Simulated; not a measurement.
Geometry relaxation, with input and output: Si$_{14}$H$_{5}$ (part 1 of 4)

- system: Si$_{14}$H$_{5}$ (slab, 19 atoms in the cell)
- method: DFT PBE, scalar-relativistic, plane waves, PAW, spin-polarised

The structure derives from an entry of the Crystallography Open Database. The input holds or restrains some coordinates. Forces given for the steps count only the free coordinates.

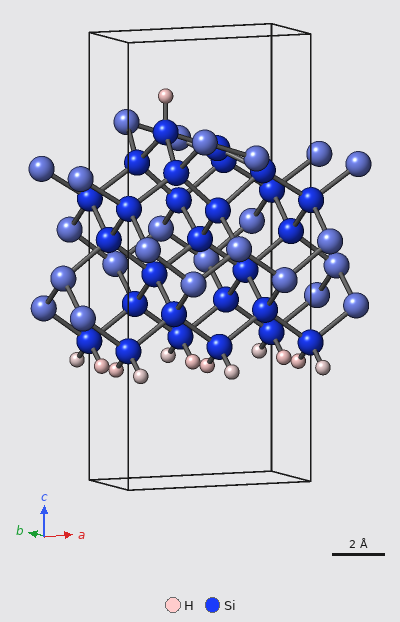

*The input geometry (ball-and-stick view of the cell of the calculation, with the vacuum cut short, seen slightly off an axis; neighbours outside the cell are drawn fainter). An atom can appear more than once, as a periodic image.*

**The input**
```yaml
crystal:
  lattice:
    - [7.7352908998, 0.0, 0.0]
    - [0.0, 3.8676454499, 0.0]
    - [0.0, 0.0, 28.1648409745]
  atoms:
    - { symbol: H, position: [0.5, 0.6854455726, 0.3017947095] }
    - { symbol: H, position: [0.5, 0.3145544274, 0.3017947095] }
    - { symbol: H, position: [0.0, 0.3145544274, 0.3017947095] }
    - { symbol: H, position: [0.0, 0.6854455726, 0.3017947095] }
    - { symbol: Si, position: [0.5, 0.0, 0.3323408078] }
    - { symbol: Si, position: [0.0, 0.0, 0.3323408078] }
    - { symbol: Si, position: [0.75, 0.0, 0.3808913805] }
    - { symbol: Si, position: [0.25, 0.0, 0.3808913805] }
    - { symbol: Si, position: [0.75, 0.5, 0.4294419534] }
    - { symbol: Si, position: [0.25, 0.5, 0.4294419534] }
    - { symbol: Si, position: [-0.0004351436, 0.5, 0.4804246157] }
    - { symbol: Si, position: [0.5002414456, 0.5, 0.4755677089] }
    - { symbol: Si, position: [0.0029024671, 0.0, 0.5307738653] }
    - { symbol: Si, position: [0.4910947222, 0.0, 0.5225073415] }
    - { symbol: Si, position: [0.2624717208, 0.0, 0.5777536654] }
    - { symbol: Si, position: [0.7380445747, 0.0, 0.5754896563] }
    - { symbol: Si, position: [0.3117514105, 0.5, 0.6266210733] }
    - { symbol: Si, position: [0.5952550907, 0.5, 0.6009563893] }
    - { symbol: H, position: [0.3117514105, 0.5, 0.6770385425], spin: 1.0 }
basis:
  ecutwfc: 420
kpoints:
  mp_grid: { grid: [4, 7, 1] }
hamiltonian:
  xc: pbe
scf:
  occupations: { method: gaussian, width: 0.05 }
output:
  forces: true
  eigenvalues: true
  populations: true
  write_density: true
  write_potential: true
  elf: true
  volumetric_format: npy
magnetization:
  spin_polarized: true
relax:
  adjacent_minimum: "off"
  f_tol: 0.03
  max_steps: 70
  constraints: [{ sites: [0, 1, 2, 3, 4, 5, 6, 7, 8, 9] }]
efield:
  axis: 3
  dipole_correction: true
```

Hardware: 2 threads of Intel Xeon @ 2.50GHz (Skylake/Cascade Lake), 12 GiB of memory available, shared host.

Command:
```bash
dft run input.yaml --threads 2 --pin off --max-ram 5120MiB --backend cpu --events-out ev --progress --plain --runs-dir out
```

**Log**
```
Engine: dft, x86_64-unknown-linux-gnu
Pseudopotentials: kind: paw
Pseudopotential: H, paw, valence charge 1, recommended cutoff 420 eV (normal), H.paw
Pseudopotential: Si, paw, valence charge 4, recommended cutoff 420 eV (normal), Si.paw
Functional definition: PBE
  parameter kappa = 0.804
  parameter beta = 0.06672455060314922
  exchange = pbe_x(kappa = kappa, mu = beta*pi^2/3)
  correlation = pbe_c(beta = beta)
Crystal: 19 atoms, lattice volume = 842.618 Å³
Basis set: ecut = 420 eV, 16503 PW (Γ), exchange–correlation on 108×54×384 points (8 copies of the dense FFT grid, shifted against one another)
Bands: 50, of which v1, the nominal top of the filled ones, is band 31 counted from 1 (30 counted from 0)
Symmetry: 2 space group operations
k-points: 12 of 28 (time reversal used)
Non-local potential: H, projectors of the file, l = 0: 2, l = 1: 1
Non-local potential: Si, projectors of the file, l = 0: 2, l = 1: 2, l = 2: 2
PAW form: soft (Blöchl's): semilocal exchange-correlation on the pseudo side does not see the compensation charge
PAW one-centre angular grid: H, 110 points (default); XC on 64 Gauss nodes
PAW one-centre angular grid: Si, 110 points (default); XC on 64 Gauss nodes
Initial density: superposition of atomic densities (neutral atoms: chi_scale 0, normalization atom)
Starting moments: Σ|m| = 1 μB on 1 of 19 sites
Initial wavefunctions: pseudopotential atomic-orbital guess
Functional: x = pbe(κ = 0.804, μ = 0.2195149727645171), c = pbe(β = 0.06672455060314922)
SCF iter   1: F=—  HF=-8979.633481 eV  |F-HF|=—  |Δ(HF+E_count)|=         —  Δρ=1.92e-2 (↑1.72e-2 ↓1.92e-2)  dr2=1.05e1  dr2_m=2.34e-1  M=0.132 μB ∫|m|=0.380 μB  β_m=0.30  ethr=3.10e-3  p=-0.000 e·Å  D=-5.32e-8 V/Å  ΔV_dip=0.00 eV  dr2_dipole=2.26e-1  V_vac-E_F(+/−)=5.76/5.76 eV  ⟨swp⟩=10.0  Hψ=7571  notcnv=0  defer=30
efield: sawtooth ramp at fractional position 0.9394 (placed from the atoms, in the widest stretch of the axis that holds none; the zero of the levels goes with the place), width 0.1000; the density the first Hamiltonian is built on has a dipole p = -0.000 e·Å; the dipole correction subtracts the counter field D = -5.32e-8 V/Å, which shifts the + side's vacuum level by +0.00 eV against the − side's; the planar-averaged density in the ramp window peaks in size at 7.3e-7 e/Å³
preconditioner: auto → LDOS  [metal: Δε(μ)=0.056 eV  Ē_g=8.545 eV  σ=0.050 eV  W_gap=0.47  n_scr=72 (ndim 8)  ℏωp=10.0 eV  f_vac=0.544  D(μ)=2.47/eV (n_scr^D=6)]
spin=Collinear: LDOS preconditioning applied to the charge; magnetization (m = ρ↑ − ρ↓) channel mixes plain (no charge-response kernel on spin).
SCF iter   2: F=—  HF=-8978.309289 eV  |F-HF|=—  |Δ(HF+E_count)|=    1.32e0  Δρ=1.34e-2 (↑1.12e-2 ↓1.34e-2)  dr2=4.34e0  dr2_m=1.58e-1  M=0.108 μB ∫|m|=0.280 μB  β_m=0.30  ethr=3.10e-3  p=0.051 e·Å  D=1.09e-2 V/Å  ΔV_dip=-0.31 eV  dr2_dipole=4.02e-2  V_vac-E_F(+/−)=4.90/5.21 eV  ⟨swp⟩=3.0  Hψ=2112  notcnv=0  defer=308  κ⁻¹=1.0e0(r=1)
preconditioner: auto → Resta (q_TF=auto, 1.761 Å⁻¹)  ε∞=2.4  [insulator: Δε(μ)=0.059 eV  Ē_g=8.435 eV  σ=0.050 eV  W_gap=0.52  n_scr=72 (ndim 8)  ℏωp=10.0 eV  f_vac=0.551  D(μ)=2.75/eV (n_scr^D=6)  ε∞_Penn≈2.4  vacuum switching on, ρ_ref=5.2e-3 e/Å³]
spin=Collinear: Resta preconditioning applied to the charge; magnetization (m = ρ↑ − ρ↓) channel mixes plain (no charge-response kernel on spin).
SCF iter   3: F=—  HF=-8977.356363 eV  |F-HF|=—  |Δ(HF+E_count)|=   9.53e-1  Δρ=4.86e-3 (↑3.63e-3 ↓4.86e-3)  dr2=2.16e-1  dr2_m=1.00e-1  M=0.085 μB ∫|m|=0.219 μB  β_m=0.30  ethr=3.10e-3  p=0.045 e·Å  D=9.61e-3 V/Å  ΔV_dip=-0.27 eV  dr2_dipole=5.87e-5  V_vac-E_F(+/−)=3.76/4.03 eV  ⟨swp⟩=3.0  Hψ=1824  notcnv=0  defer=308  κ⁻¹=2.4e-2(r=2)
SCF iter   4: F=—  HF=-8977.413523 eV  |F-HF|=—  |Δ(HF+E_count)|=   5.72e-2  Δρ=3.20e-3 (↑2.73e-3 ↓3.20e-3)  dr2=4.21e-2  dr2_m=5.97e-2  M=0.079 μB ∫|m|=0.183 μB  β_m=0.30  ethr=3.54e-4  p=0.044 e·Å  D=9.48e-3 V/Å  ΔV_dip=-0.27 eV  dr2_dipole=1.68e-3  V_vac-E_F(+/−)=3.63/3.90 eV  ⟨swp⟩=3.0  Hψ=2084  notcnv=0  defer=312  κ⁻¹=9.1e-3(r=3)
SCF iter   5: F=—  HF=-8977.458732 eV  |F-HF|=—  |Δ(HF+E_count)|=   4.52e-2  Δρ=2.30e-3 (↑2.11e-3 ↓2.30e-3)  dr2=1.35e-2  dr2_m=3.49e-2  M=0.075 μB ∫|m|=0.158 μB  β_m=0.30  ethr=6.90e-5  p=0.028 e·Å  D=5.93e-3 V/Å  ΔV_dip=-0.17 eV  dr2_dipole=1.06e-3  V_vac-E_F(+/−)=3.61/3.78 eV  ⟨swp⟩=2.0  Hψ=1437  notcnv=0  defer=312  κ⁻¹=2.2e-3(r=4)
SCF iter   6: F=—  HF=-8977.485974 eV  |F-HF|=—  |Δ(HF+E_count)|=   2.72e-2  Δρ=1.67e-3 (↑1.67e-3 ↓1.64e-3)  dr2=3.17e-3  dr2_m=2.04e-2  M=0.072 μB ∫|m|=0.139 μB  β_m=0.30  ethr=2.21e-5  p=0.039 e·Å  D=8.34e-3 V/Å  ΔV_dip=-0.23 eV  dr2_dipole=1.73e-6  V_vac-E_F(+/−)=3.53/3.76 eV  ⟨swp⟩=2.2  Hψ=1763  notcnv=0  defer=312  κ⁻¹=4.8e-4(r=5)
SCF iter   7: F=—  HF=-8977.500670 eV  |F-HF|=—  |Δ(HF+E_count)|=   1.47e-2  Δρ=1.26e-3 (↑1.24e-3 ↓1.26e-3)  dr2=4.98e-4  dr2_m=1.20e-2  M=0.069 μB ∫|m|=0.124 μB  β_m=0.49  ethr=5.20e-6  p=0.043 e·Å  D=9.23e-3 V/Å  ΔV_dip=-0.26 eV  dr2_dipole=2.29e-5  V_vac-E_F(+/−)=3.51/3.77 eV  ⟨swp⟩=2.0  Hψ=1560  notcnv=0  defer=312
Mixer restart at iter 7: flushing history
spin-set hold released at iteration 7 (site moments contracting): the magnetisation degrees of freedom join the quasi-Newton model from the next iteration; the mixer history was flushed
SCF iter   8: F=—  HF=-8977.512582 eV  |F-HF|=—  |Δ(HF+E_count)|=   1.19e-2  Δρ=7.91e-4 (↑7.56e-4 ↓7.91e-4)  dr2=2.88e-4  dr2_m=4.57e-3  M=0.066 μB ∫|m|=0.104 μB  β_m=0.63  ethr=8.16e-7  p=0.045 e·Å  D=9.67e-3 V/Å  ΔV_dip=-0.27 eV  dr2_dipole=2.59e-7  V_vac-E_F(+/−)=3.50/3.78 eV  ⟨swp⟩=3.0  Hψ=1947  notcnv=0  defer=312  κ⁻¹=1.0e0(r=1)
density mixer auto → broyden: no gap read (density of states about μ 0.30 of a free-electron gas's, 72 screened modes)
SCF iter   9: F=—  HF=-8977.520215 eV  |F-HF|=—  |Δ(HF+E_count)|=   7.63e-3  Δρ=8.30e-5 (↑7.33e-5 ↓8.30e-5)  dr2=8.99e-5  dr2_m=3.93e-5  M=0.060 μB ∫|m|=0.072 μB  β_m=1.20  ethr=4.73e-7  p=0.046 e·Å  D=9.81e-3 V/Å  ΔV_dip=-0.28 eV  dr2_dipole=2.29e-5  V_vac-E_F(+/−)=3.50/3.78 eV  ⟨swp⟩=3.0  Hψ=2316  notcnv=0  defer=312  κ⁻¹=2.0e-2(r=2)
SCF iter  10: F=—  HF=-8977.520395 eV  |F-HF|=—  |Δ(HF+E_count)|=   1.80e-4  Δρ=3.32e-5 (↑2.78e-5 ↓3.32e-5)  dr2=3.23e-5  dr2_m=2.30e-6  M=0.058 μB ∫|m|=0.066 μB  β_m=1.20  ethr=1.47e-7  p=0.047 e·Å  D=1.01e-2 V/Å  ΔV_dip=-0.29 eV  dr2_dipole=5.56e-7  V_vac-E_F(+/−)=3.50/3.78 eV  ⟨swp⟩=2.0  Hψ=1844  notcnv=0  defer=310  κ⁻¹=8.3e-3(r=3)
SCF iter  11: F=—  HF=-8977.520483 eV  |F-HF|=—  |Δ(HF+E_count)|=   8.88e-5  Δρ=1.94e-5 (↑1.72e-5 ↓1.94e-5)  dr2=1.31e-5  dr2_m=3.71e-7  M=0.055 μB ∫|m|=0.062 μB  β_m=1.20  ethr=3.69e-8  p=0.047 e·Å  D=1.01e-2 V/Å  ΔV_dip=-0.29 eV  dr2_dipole=1.03e-7  V_vac-E_F(+/−)=3.49/3.78 eV  ⟨swp⟩=30.2  Hψ=14933  notcnv=0  κ⁻¹=3.8e-4(r=4)
SCF iter  12: F=—  HF=-8977.520549 eV  |F-HF|=—  |Δ(HF+E_count)|=   6.56e-5  Δρ=8.08e-6 (↑6.73e-6 ↓8.08e-6)  dr2=6.92e-7  dr2_m=3.27e-7  M=0.047 μB ∫|m|=0.053 μB  β_m=1.20  ethr=2.15e-8  p=0.048 e·Å  D=1.03e-2 V/Å  ΔV_dip=-0.29 eV  dr2_dipole=1.74e-8  V_vac-E_F(+/−)=3.49/3.78 eV  ⟨swp⟩=20.2  Hψ=11035  notcnv=0  κ⁻¹=6.0e-5(r=5)
SCF iter  13: F=—  HF=-8977.520551 eV  |F-HF|=—  |Δ(HF+E_count)|=   2.31e-6  Δρ=5.66e-6 (↑5.66e-6 ↓5.40e-6)  dr2=1.28e-7  dr2_m=2.14e-7  M=0.044 μB ∫|m|=0.049 μB  β_m=1.20  ethr=1.13e-9  p=0.048 e·Å  D=1.03e-2 V/Å  ΔV_dip=-0.29 eV  dr2_dipole=3.73e-9  V_vac-E_F(+/−)=3.49/3.78 eV  ⟨swp⟩=15.4  Hψ=10079  notcnv=0  κ⁻¹=1.8e-5(r=6)
SCF iter  14: F=—  HF=-8977.520555 eV  |F-HF|=—  |Δ(HF+E_count)|=   3.77e-6  Δρ=4.82e-6 (↑4.82e-6 ↓4.71e-6)  dr2=2.21e-8  dr2_m=1.71e-7  M=0.040 μB ∫|m|=0.045 μB  β_m=1.20  ethr=2.10e-10  p=0.048 e·Å  D=1.03e-2 V/Å  ΔV_dip=-0.29 eV  dr2_dipole=3.89e-11  V_vac-E_F(+/−)=3.49/3.78 eV  ⟨swp⟩=15.3  Hψ=10056  notcnv=0  κ⁻¹=3.6e-6(r=7)
SCF iter  15: F=—  HF=-8977.520558 eV  |F-HF|=—  |Δ(HF+E_count)|=   2.75e-6  Δρ=4.11e-6 (↑4.11e-6 ↓4.11e-6)  dr2=7.55e-9  dr2_m=1.29e-7  M=0.037 μB ∫|m|=0.041 μB  β_m=1.20  ethr=3.63e-11  p=0.048 e·Å  D=1.03e-2 V/Å  ΔV_dip=-0.29 eV  dr2_dipole=7.73e-11  V_vac-E_F(+/−)=3.49/3.78 eV  ⟨swp⟩=15.7  Hψ=10058  notcnv=0  κ⁻¹=7.0e-7(r=8)
SCF iter  16: F=—  HF=-8977.520562 eV  |F-HF|=—  |Δ(HF+E_count)|=   3.78e-6  Δρ=3.04e-6 (↑2.94e-6 ↓3.04e-6)  dr2=6.64e-9  dr2_m=6.75e-8  M=0.029 μB ∫|m|=0.032 μB  β_m=1.20  ethr=1.24e-11  p=0.048 e·Å  D=1.03e-2 V/Å  ΔV_dip=-0.29 eV  dr2_dipole=5.45e-11  V_vac-E_F(+/−)=3.49/3.78 eV  ⟨swp⟩=16.3  Hψ=10625  notcnv=0  κ⁻¹=4.0e-7(r=8)
SCF iter  17: F=—  HF=-8977.520564 eV  |F-HF|=—  |Δ(HF+E_count)|=   2.67e-6  Δρ=2.12e-6 (↑2.05e-6 ↓2.12e-6)  dr2=1.01e-8  dr2_m=3.12e-8  M=0.021 μB ∫|m|=0.023 μB  β_m=1.20  ethr=1.09e-11  p=0.048 e·Å  D=1.03e-2 V/Å  ΔV_dip=-0.29 eV  dr2_dipole=2.32e-11  V_vac-E_F(+/−)=3.49/3.78 eV  ⟨swp⟩=15.6  Hψ=10555  notcnv=0  κ⁻¹=1.0e-5(r=8)
SCF iter  18: F=-8977.520567 eV  HF=-8977.520566 eV  |F-HF|=1.83e-7  |Δ(HF+E_count)|=   2.28e-6  Δρ=1.23e-6 (↑1.20e-6 ↓1.23e-6)  dr2=7.46e-9  dr2_m=9.66e-9  M=0.012 μB ∫|m|=0.014 μB  ethr=1.09e-11  p=0.048 e·Å  D=1.03e-2 V/Å  ΔV_dip=-0.29 eV  dr2_dipole=9.15e-13  V_vac-E_F(+/−)=3.49/3.78 eV  ⟨swp⟩=16.0  Hψ=10639  notcnv=0
WARN: the starting moments were not kept: the SCF closed with an absolute magnetisation of 1.3e-2 μB, where they sum to 1 μB in size (1 site). That is at most 0.1 of that sum. Measured as dr2_m measures the in/out step, that magnetisation stands 1.2e-5 eV from none, at or under the dr2_threshold of 2.3e-5 eV: it is no larger than a step whose dr2_m would equal this threshold. The system may hold no moment; this SCF shows only that its start led to no more than that. To try another start: raise the starting moments (crystal.atoms[].spin, magnetization.per_species, magnetization.initial_magnetization, or on a non-collinear deck that types none of these the spinor_matrix: blocks that start its atoms; where the total moment is fixed, keep their sum and leave initial_magnetization as it is; typed ones take the place of any that the run laid by itself, positive ones on a crystal's lanthanoids without a Hubbard term where scf.initial_density.shell_occupations: [] is typed) or, if the notice of its spin-set hold's release reads "site moments contracting" or "site moments show no strong build", lengthen the hold (scf.mixing.spin_hold: { on: { confirm: 4 } }). Each may lead to a state that holds a moment. A second SCF, from the converged charge density, with the starting moments and any scf.initial_density.shell_occupations laid on it anew, would have followed, and was not run: the deck does not ask for one (magnetization.retry_lost_moments is false, the default). To let it run, set magnetization.retry_lost_moments: true and run the deck again, where that key's refused combinations let it; where memory then withholds it, that run's warning says so.
SCF 1 converged in 18 iterations: F = -8977.520567 eV  dr2 = 7.46e-9
  greatest PAW one-centre occupation: 0.651 electrons in one spin orbital (limit 2), on the Si atom at site 17 (counted from 0), in its partial waves of l = 0
relax step   1: F+E_penalty+E_count = -8977.52056667 eV  Δ(F+E_penalty+E_count) = +0.000e0 eV  max|allowed force component| = 2.541e0 eV/Å  Δτ_max = 0.0000 Å  (18 SCF iters, dr2 threshold 2.25e-5 eV, accepted)
Initial density: handed on by an earlier stage of this run
Starting moments: Σ|m| = 1 μB on 1 of 19 sites; this step starts from the density that it was given
Initial wavefunctions: those handed on with the density
iter 1 solved again at ethr=2.76e-4 eV; its pass at ethr=3.10e-3 eV (dr2=1.68e-1 eV) is discarded
```
